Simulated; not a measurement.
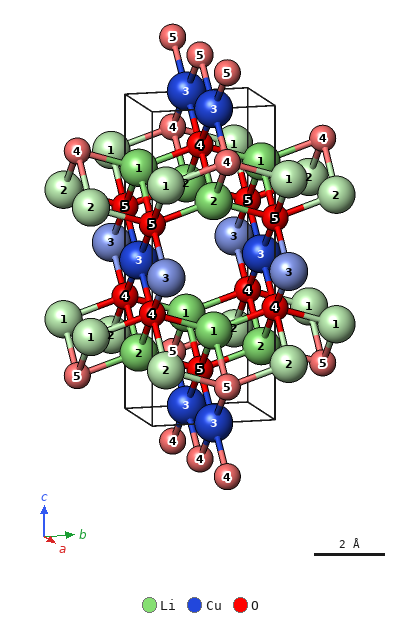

Figure 1. The input geometry (ball-and-stick view of the cell 2 times as large as that of the calculation, set on its symmetry axes, seen slightly off an axis; neighbours outside the cell are drawn fainter; atoms are numbered from 1 in the order of the input).

# Geometry relaxation, with input and output: Li$_{2}$CuO$_{2}$ (part 1 of 2)

Li$_{2}$CuO$_{2}$ (Immm, 5 atoms in the cell), computed with DFT PBE without spin polarisation, scalar-relativistic, plane waves, PAW, no spin polarisation.

The structure derives from an entry of the Crystallography Open Database. Figures and captions count atoms from 1; the log counts them from 0 in places.

Input:
```yaml
crystal:
  lattice:
    - [-1.4500288541, 1.8417991274, 4.6174156329]
    - [1.4500288541, -1.8417991274, 4.6174156329]
    - [1.4500288541, 1.8417991274, -4.6174156329]
  atoms:
    - { symbol: Li, position: [0.7939376296, 0.2939376296, 0.5] }
    - { symbol: Li, position: [0.2060623704, 0.7060623704, 0.5] }
    - { symbol: Cu, position: [0.5, 0.0, 0.5] }
    - { symbol: O, position: [0.3573402619, 0.3573402619, 0.0] }
    - { symbol: O, position: [0.6426597381, 0.6426597381, 0.0] }
basis:
  ecutwfc: 420
  ecutrho_ratio: 4
kpoints:
  mp_grid: { grid: [12, 12, 12] }
hamiltonian:
  xc: pbe
scf:
  occupations: { method: gaussian, width: 0.05 }
output:
  forces: true
  stress: true
  eigenvalues: true
relax:
  f_tol: 0.01
  max_steps: 40
  cell: { stress_tol: 0.1, fix: [volume] }
```

Hardware: 2 threads of Intel Xeon @ 2.50GHz (Skylake/Cascade Lake), 189 GiB of memory available, shared host.

Launched with:
```bash
dft run input.yaml --threads 2 --pin off --max-ram 5120MiB --backend cpu --events-out ev --progress --plain --runs-dir out
```

The program's output:
```
basis.fft_grid_basis auto: the FFT boxes are laid along the combinations [[1, 0, 1], [0, 1, 1], [0, 0, 1]] of the cell's own vectors, 3.684, 2.900 and 5.178 Å long. The dense box has 25×20×36 points. Along the cell's own vectors, as sized, it would have 36×36×36, 2.59 times as many. Of the 8 symmetry operations that the crystal satisfies within crystal.symmetry.tolerance (time reversal apart; of a slab, those that keep its plane) the dense box along the cell's own vectors carries 8, and the one as laid loses 6 of those. basis.fft_grid_basis: typed keeps the cell's own vectors: state it where this run's energies or levels are differenced outside the engine with another run's, or held beside a run that keeps those vectors.
Engine: dft, x86_64-unknown-linux-gnu
Pseudopotentials: kind: paw
Pseudopotential: Li, paw, valence charge 3, recommended cutoff 420 eV (normal), Li.paw
Pseudopotential: Cu, paw, valence charge 19, recommended cutoff 420 eV (normal), Cu.paw
Pseudopotential: O, paw, valence charge 6, recommended cutoff 420 eV (normal), O.paw
Functional definition: PBE
  parameter kappa = 0.804
  parameter beta = 0.06672455060314922
  exchange = pbe_x(kappa = kappa, mu = beta*pi^2/3)
  correlation = pbe_c(beta = beta)
Crystal: 5 atoms, lattice volume = 49.326 Å³
Basis set: ecut = 420 eV, 961 PW (Γ), FFT grids on a1+a3, a2+a3, a3, exchange–correlation on 50×40×72 points (8 copies of the dense FFT grid, shifted against one another)
Bands: 24, of which v1, the nominal top of the filled ones, is band 19 counted from 1 (18 counted from 0)
Symmetry: 8 space group operations
Space group: Immm (ITA 71), of the structure as read, at distance tolerance 3.7e-5 Å
k-points: 280 of 1728
Non-local potential: Li, projectors of the file, l = 0: 3, l = 1: 2, l = 2: 1
Non-local potential: Cu, projectors of the file, l = 0: 3, l = 1: 2, l = 2: 3, l = 3: 1
Non-local potential: O, projectors of the file, l = 0: 2, l = 1: 2, l = 2: 1
PAW form: soft (Blöchl's): semilocal exchange-correlation on the pseudo side does not see the compensation charge
PAW one-centre angular grid: Li, 110 points (default); XC on 64 Gauss nodes
PAW one-centre angular grid: Cu, 590 points (default); XC on 64 Gauss nodes
PAW one-centre angular grid: O, 110 points (default); XC on 64 Gauss nodes
Initial density: superposition of atomic densities (neutral atoms: chi_scale 0, normalization atom), corrected by the library's trained network
Initial wavefunctions: pseudopotential atomic-orbital guess
Functional: x = pbe(κ = 0.804, μ = 0.2195149727645171), c = pbe(β = 0.06672455060314922)
SCF iter   1: F=—  HF=-8171.272130 eV  |F-HF|=—  |Δ(HF+E_count)|=         —  Δρ=7.43e-3  dr2=1.61e-2  ethr=1.77e-3  ⟨swp⟩=5.9  Hψ=26766  notcnv=0
preconditioner: auto → LDOS  [metal: Δε(μ)=0.002 eV  Ē_g=12.620 eV  σ=0.050 eV  W_gap=0.02  n_scr=10 (ndim 8)  ℏωp=26.4 eV  f_vac=0.083  D(μ)=3.84/eV (n_scr^D=38)  β→1.0]
SCF iter   2: F=—  HF=-8171.270726 eV  |F-HF|=—  |Δ(HF+E_count)|=   1.40e-3  Δρ=3.82e-3  dr2=5.01e-3  ethr=4.36e-5  ⟨swp⟩=2.1  Hψ=12441  notcnv=0  defer=310
SCF iter   3: F=—  HF=-8171.270651 eV  |F-HF|=—  |Δ(HF+E_count)|=   7.50e-5  Δρ=3.74e-3  dr2=5.47e-3  ethr=1.35e-5  ⟨swp⟩=1.0  Hψ=6395  notcnv=0  defer=310
SCF iter   4: F=—  HF=-8171.269918 eV  |F-HF|=—  |Δ(HF+E_count)|=   7.33e-4  Δρ=1.14e-3  dr2=5.21e-4  ethr=1.35e-5  ⟨swp⟩=2.0  Hψ=7517  notcnv=0  defer=310
SCF iter   5: F=—  HF=-8171.270034 eV  |F-HF|=—  |Δ(HF+E_count)|=   1.17e-4  Δρ=1.37e-3  dr2=5.17e-4  ethr=1.41e-6  ⟨swp⟩=2.1  Hψ=11234  notcnv=0  defer=310
SCF iter   6: F=—  HF=-8171.269909 eV  |F-HF|=—  |Δ(HF+E_count)|=   1.25e-4  Δρ=2.39e-4  dr2=2.10e-5  ethr=1.40e-6  ⟨swp⟩=2.0  Hψ=9117  notcnv=0  defer=310
SCF iter   7: F=—  HF=-8171.269785 eV  |F-HF|=—  |Δ(HF+E_count)|=   1.24e-4  Δρ=6.68e-5  dr2=1.58e-6  ethr=5.68e-8  ⟨swp⟩=2.1  Hψ=9525  notcnv=0  defer=310
SCF iter   8: F=—  HF=-8171.269785 eV  |F-HF|=—  |Δ(HF+E_count)|=   1.12e-7  Δρ=1.82e-5  dr2=1.26e-7  ethr=4.27e-9  ⟨swp⟩=2.0  Hψ=9327  notcnv=0  defer=310
SCF iter   9: F=-8171.269785 eV  HF=-8171.269785 eV  |F-HF|=3.31e-9  |Δ(HF+E_count)|=   6.01e-9  Δρ=2.93e-6  dr2=3.35e-9  ethr=2.70e-10  ⟨swp⟩=7.0  Hψ=23629  notcnv=0
SCF 1 converged in 9 iterations: F = -8171.269785 eV  dr2 = 3.35e-9
  greatest PAW one-centre occupation: 1.000 electrons in one spin orbital (limit 2), on the Cu atom at site 2 (counted from 0), in its partial waves of l = 0
relax step   1: F+E_penalty+E_count = -8171.26978489 eV  Δ(F+E_penalty+E_count) = +0.000e0 eV  max|allowed force component| = 9.658e-2 eV/Å  Δτ_max = 0.0000 Å  P = +2.164 GPa  Ω = 49.326 Å³  fix = [volume]  reactions: volume +2.164 GPa  (9 SCF iters, dr2 threshold 1.00e-7 eV, accepted)
Basis set: ecut = 420 eV, 957 PW (Γ), FFT grids on a1+a3, a2+a3, a3, exchange–correlation on 50×40×72 points (8 copies of the dense FFT grid, shifted against one another)
Initial density: handed on by an earlier stage of this run
Initial wavefunctions: those handed on with the density
iter 1 solved again at ethr=8.82e-8 eV; its pass at ethr=3.10e-3 eV (dr2=3.26e-5 eV) is discarded
SCF iter   1: F=—  HF=-8171.270537 eV  |F-HF|=—  |Δ(HF+E_count)|=         —  Δρ=3.49e-4  dr2=3.49e-5  ethr=8.82e-8  ⟨swp⟩=2.0  Hψ=32235  notcnv=0
preconditioner: auto → LDOS  [metal: Δε(μ)=0.003 eV  Ē_g=12.594 eV  σ=0.050 eV  W_gap=0.03  n_scr=10 (ndim 8)  ℏωp=26.4 eV  f_vac=0.083  D(μ)=3.85/eV (n_scr^D=38)  β→1.0]
SCF iter   2: F=—  HF=-8171.270412 eV  |F-HF|=—  |Δ(HF+E_count)|=   1.25e-4  Δρ=2.94e-4  dr2=2.62e-5  ethr=8.82e-8  ⟨swp⟩=2.0  Hψ=10046  notcnv=0
SCF iter   3: F=—  HF=-8171.270409 eV  |F-HF|=—  |Δ(HF+E_count)|=   2.85e-6  Δρ=1.68e-4  dr2=1.25e-5  ethr=7.08e-8  ⟨swp⟩=2.0  Hψ=9251  notcnv=0
SCF iter   4: F=—  HF=-8171.270410 eV  |F-HF|=—  |Δ(HF+E_count)|=   8.39e-7  Δρ=2.25e-4  dr2=1.61e-5  ethr=3.37e-8  ⟨swp⟩=2.0  Hψ=9422  notcnv=0
SCF iter   5: F=—  HF=-8171.270408 eV  |F-HF|=—  |Δ(HF+E_count)|=   2.38e-6  Δρ=9.38e-5  dr2=2.97e-6  ethr=3.37e-8  ⟨swp⟩=2.1  Hψ=8405  notcnv=0
SCF iter   6: F=—  HF=-8171.270407 eV  |F-HF|=—  |Δ(HF+E_count)|=   2.81e-7  Δρ=3.62e-5  dr2=5.07e-7  ethr=8.01e-9  ⟨swp⟩=1.1  Hψ=6746  notcnv=0
SCF iter   7: F=-8171.270407 eV  HF=-8171.270407 eV  |F-HF|=1.85e-8  |Δ(HF+E_count)|=   1.98e-8  Δρ=7.21e-6  dr2=1.91e-8  ethr=1.35e-9  ⟨swp⟩=4.5  Hψ=23839  notcnv=0
SCF 2 converged in 7 iterations: F = -8171.270407 eV  dr2 = 1.91e-8
relax step   2: F+E_penalty+E_count = -8171.27040726 eV  Δ(F+E_penalty+E_count) = -6.224e-4 eV  max|allowed force component| = 5.455e-2 eV/Å  Δτ_max = 0.0019 Å  P = +2.038 GPa  Ω = 49.326 Å³  fix = [volume]  reactions: volume +2.038 GPa  (7 SCF iters, dr2 threshold 5.00e-7 eV, accepted)
Basis set: ecut = 420 eV, 949 PW (Γ), FFT grids on a1+a3, a2+a3, a3, exchange–correlation on 50×40×72 points (8 copies of the dense FFT grid, shifted against one another)
iter 1 solved again at ethr=2.05e-7 eV; its pass at ethr=3.10e-3 eV (dr2=7.58e-5 eV) is discarded
SCF iter   1: F=—  HF=-8171.270926 eV  |F-HF|=—  |Δ(HF+E_count)|=         —  Δρ=5.19e-4  dr2=8.50e-5  ethr=2.05e-7  ⟨swp⟩=2.0  Hψ=32275  notcnv=0
preconditioner: auto → LDOS  [metal: Δε(μ)=0.004 eV  Ē_g=12.586 eV  σ=0.050 eV  W_gap=0.04  n_scr=10 (ndim 8)  ℏωp=26.4 eV  f_vac=0.082  D(μ)=3.83/eV (n_scr^D=38)  β→1.0]
SCF iter   2: F=—  HF=-8171.270797 eV  |F-HF|=—  |Δ(HF+E_count)|=   1.29e-4  Δρ=4.83e-4  dr2=7.25e-5  ethr=2.05e-7  ⟨swp⟩=2.0  Hψ=10114  notcnv=0
SCF iter   3: F=—  HF=-8171.270789 eV  |F-HF|=—  |Δ(HF+E_count)|=   8.44e-6  Δρ=2.76e-4  dr2=3.38e-5  ethr=1.96e-7  ⟨swp⟩=2.2  Hψ=9249  notcnv=0
SCF iter   4: F=—  HF=-8171.270792 eV  |F-HF|=—  |Δ(HF+E_count)|=   2.92e-6  Δρ=3.75e-4  dr2=4.51e-5  ethr=9.13e-8  ⟨swp⟩=2.1  Hψ=9468  notcnv=0
SCF iter   5: F=—  HF=-8171.270784 eV  |F-HF|=—  |Δ(HF+E_count)|=   7.75e-6  Δρ=9.55e-5  dr2=2.90e-6  ethr=9.13e-8  ⟨swp⟩=2.0  Hψ=8013  notcnv=0
SCF iter   6: F=-8171.270784 eV  HF=-8171.270784 eV  |F-HF|=1.32e-7  |Δ(HF+E_count)|=   4.62e-8  Δρ=2.84e-5  dr2=3.22e-7  ethr=1.35e-9  ⟨swp⟩=2.8  Hψ=23611  notcnv=0
SCF 3 converged in 6 iterations: F = -8171.270784 eV  dr2 = 3.22e-7
relax step   3: F+E_penalty+E_count = -8171.27078400 eV  Δ(F+E_penalty+E_count) = -3.767e-4 eV  max|allowed force component| = 4.403e-3 eV/Å  Δτ_max = 0.0020 Å  P = +1.852 GPa  Ω = 49.326 Å³  fix = [volume]  reactions: volume +1.852 GPa  (6 SCF iters, dr2 threshold 5.00e-7 eV, accepted)
Initial wavefunctions: pseudopotential atomic-orbital guess (no wavefunctions were taken with the density)
iter 1 solved again at ethr=6.89e-8 eV; its pass at ethr=3.10e-3 eV (dr2=2.55e-5 eV) is discarded
SCF iter   1: F=—  HF=-8171.270829 eV  |F-HF|=—  |Δ(HF+E_count)|=         —  Δρ=1.09e-4  dr2=5.34e-7  ethr=6.89e-8  ⟨swp⟩=3.1  Hψ=44442  notcnv=0
preconditioner: auto → LDOS  [metal: Δε(μ)=0.003 eV  Ē_g=12.587 eV  σ=0.050 eV  W_gap=0.04  n_scr=10 (ndim 8)  ℏωp=26.4 eV  f_vac=0.082  D(μ)=3.84/eV (n_scr^D=38)  β→1.0]
SCF iter   2: F=—  HF=-8171.270779 eV  |F-HF|=—  |Δ(HF+E_count)|=   4.96e-5  Δρ=1.61e-5  dr2=1.19e-7  ethr=1.44e-9  ⟨swp⟩=2.0  Hψ=10779  notcnv=0
SCF iter   3: F=—  HF=-8171.270779 eV  |F-HF|=—  |Δ(HF+E_count)|=   4.52e-8  Δρ=2.53e-5  dr2=1.91e-7  ethr=3.22e-10  ⟨swp⟩=2.0  Hψ=10959  notcnv=0
SCF iter   4: F=—  HF=-8171.270779 eV  |F-HF|=—  |Δ(HF+E_count)|=   9.44e-8  Δρ=1.28e-5  dr2=6.25e-8  ethr=3.22e-10  ⟨swp⟩=2.0  Hψ=9289  notcnv=0
SCF iter   5: F=—  HF=-8171.270779 eV  |F-HF|=—  |Δ(HF+E_count)|=   5.90e-8  Δρ=1.13e-5  dr2=4.31e-8  ethr=1.69e-10  ⟨swp⟩=1.0  Hψ=6720  notcnv=0
SCF iter   6: F=—  HF=-8171.270779 eV  |F-HF|=—  |Δ(HF+E_count)|=   1.49e-8  Δρ=5.41e-6  dr2=8.48e-9  ethr=1.17e-10  ⟨swp⟩=1.0  Hψ=6722  notcnv=0
SCF iter   7: F=—  HF=-8171.270779 eV  |F-HF|=—  |Δ(HF+E_count)|=   3.71e-9  Δρ=1.80e-6  dr2=8.80e-10  ethr=2.29e-11  ⟨swp⟩=2.2  Hψ=8833  notcnv=0
SCF iter   8: F=-8171.270779 eV  HF=-8171.270779 eV  |F-HF|=2.00e-11  |Δ(HF+E_count)|=   5.59e-9  Δρ=2.51e-7  dr2=2.14e-11  ethr=1.00e-12  ⟨swp⟩=2.3  Hψ=23435  notcnv=0
SCF 4 converged in 8 iterations: F = -8171.270779 eV  dr2 = 2.14e-11
relax step   4: F+E_penalty+E_count = -8171.27077925 eV  Δ(F+E_penalty+E_count) = +4.749e-6 eV  max|allowed force component| = 4.236e-3 eV/Å  Δτ_max = 0.0000 Å  P = +1.851 GPa  Ω = 49.326 Å³  fix = [volume]  reactions: volume +1.851 GPa  stress off target by 6.59e-2 GPa on what of the cell is left free  SCF on the basis re-selected at this cell (its energy is not comparable with the rows above)  (8 SCF iters)
```

Timing: the run behind this (5 atoms in its input) took 72 s of wall time on 2 threads of Intel Xeon at 2.5 GHz (Skylake/Cascade Lake). The machine was shared, and the program was a development build.
